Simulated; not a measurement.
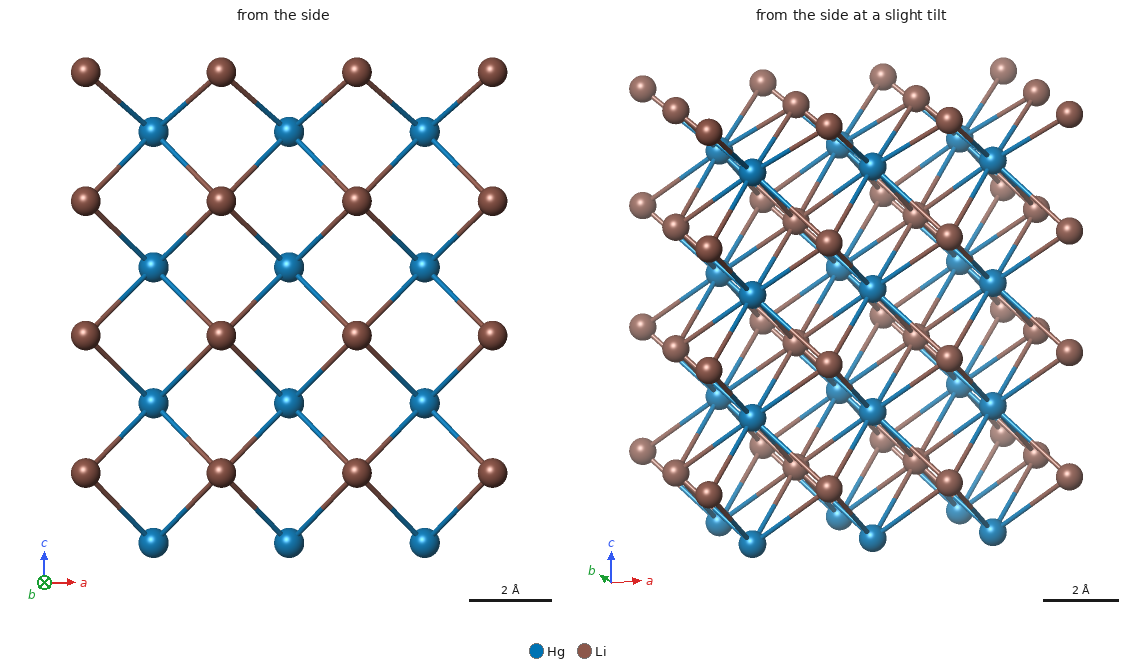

A ball-and-stick picture of a periodic slab, seen from the side and from the side at a slight tilt. The surface normal points up in side views; the vacuum is left out. 3×2 cells are drawn in the plane, with atoms at the edges repeated.

The cell holds 4 Li, 4 Hg. The slab was cut from bulk LiHg (Pm-3m).

Q: What is exposed at the top and at the bottom?

A: The top face ends in Li, the bottom face in Hg. The faces differ, so the slab can carry a dipole.

Q: How thick is it?

A: About 12 Å from the lowest to the highest atom.

Q: What is the stacking of atomic planes, top to bottom?

A: Eight planes: Li / Hg / Li / Hg / Li / Hg / Li / Hg.

Q: Which lattice plane is parallel to the surface?

A: (1 0 0).

Electronic-structure method: DFT PBE, scalar-relativistic, plane waves, PAW. Parameters: a kinetic-energy cutoff of 420 eV, a 10×10×1 sampling of the Brillouin zone, Gaussian smearing of 0.1 eV, no spin polarisation.

Q: How large is the work function at the top and at the bottom?

A: 2.99 eV at the top and 4.03 eV at the bottom.

Starting structure: a structure based on an entry of the Crystallography Open Database, from which, or from its relaxed cell, a slab was cut. The atoms were relaxed in a fixed cell with DFT PBE, scalar-relativistic, plane waves, PAW.

Time and hardware: the PBE relaxation behind this (8 atoms in its input) took 69 s of wall time on 2 threads of Arm Neoverse V1, with a peak memory of 0.62 GiB. The command was `dft run input.yaml --threads 2 --pin off --max-ram 5632MiB --backend cpu --events-out ev --progress --plain --runs-dir out`. The host was shared, so the time is rough. The program was a development build.
